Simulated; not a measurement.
**TiCo: density, localisation and related maps**

The calculation's input:

```
crystal:
  lattice:
    - [2.8363079286, 0.0, 0.0]
    - [0.0, 2.8363079286, 0.0]
    - [0.0, 0.0, 2.9855872933]
  atoms:
    - { symbol: Ti, position: [0.0, 0.0, 0.0] }
    - { symbol: Co, position: [0.5, 0.5, 0.5], spin: 1.09 }
basis:
  ecutwfc: 420
kpoints:
  mp_grid: { grid: [20, 20, 20] }
hamiltonian:
  xc: pbe
scf:
  occupations: { method: gaussian, width: 0.15 }
output:
  forces: true
  stress: true
  eigenvalues: true
  populations: true
  write_density: true
  write_potential: true
  elf: true
  volumetric_format: npy
magnetization:
  spin_polarized: true
```

Launched as:

```sh
dft run input.yaml --threads 2 --pin off --max-ram 5120MiB --backend cpu --events-out ev --progress --plain --runs-dir out
```

Below, planes, directions and counts refer to the conventional cell (a = 2.84 Å, b = 2.84 Å, c = 2.99 Å, α = 90.00°, β = 90.00°, γ = 90.00°).

Space group P4/mmm; a structure from a database of computed crystals, not necessarily the ambient phase; changed on purpose from its base cell (strain -0.050 along x and y, +0.000 along z, atoms carried along); computed pressure about 20 GPa in this cell; spin-polarised.

Level of theory: DFT PBE, scalar-relativistic, plane waves, PAW.

The density is the valence pseudo-density of a PAW calculation; it isn't the true density close to the nuclei.

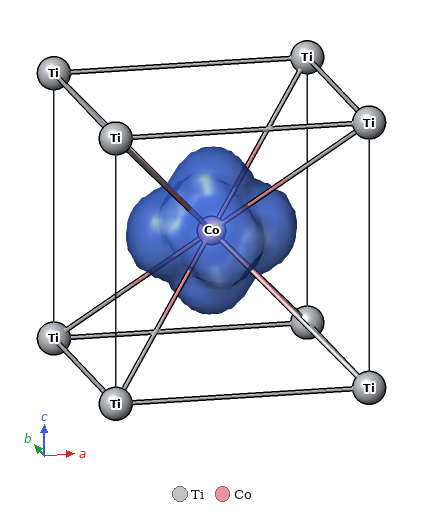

Figure 1. Isosurfaces of the magnetisation density (up minus down) at +0.04 (blue) and −0.04 e/Å³ (red), seen at an oblique angle. Sticks mark near contacts.

Describe the spin distribution.

The largest spin moments sit on Co: +0.5 μB in one cell of 2 atoms: parallel main moments, as the calculation's own cell holds one site of this kind. The cell of the calculation (2 atoms) carries 0.5 μB of net spin moment. Only one sign reaches the isovalue.

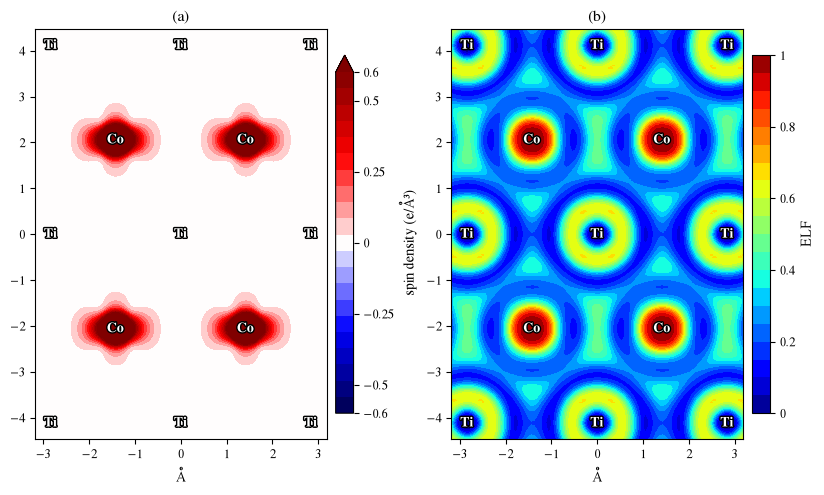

Figure 2. (a) spin density (up minus down); (b) ELF on the (011̄) plane of the conventional cell.

What do the fields say about this system?

The section cuts through Ti and Co sites.
Ti–Co (2.50 Å): the ELF is about 0.25 at the midpoint; no localised pair shows between them.
Ti–Ti (2.84 Å): the ELF is about 0.20 at the midpoint; no localised pair shows between them.
Co–Co (2.84 Å): the ELF is about 0.45 at the midpoint.
The features right at Ti and Co lie inside the PAW spheres, where the map follows smoothed inner orbitals and isn't to be read closely.

Metal or insulator at this level of theory?

It is metallic or semimetallic at this level of theory: no gap opens.

Time and hardware: the PBE single point behind this (2 atoms in its input) took 96 s (wall time) on 2 threads of Intel Xeon at 2.5 GHz (Skylake/Cascade Lake), with a peak memory of 0.83 GiB. The host was shared with other jobs. The program was a development build.
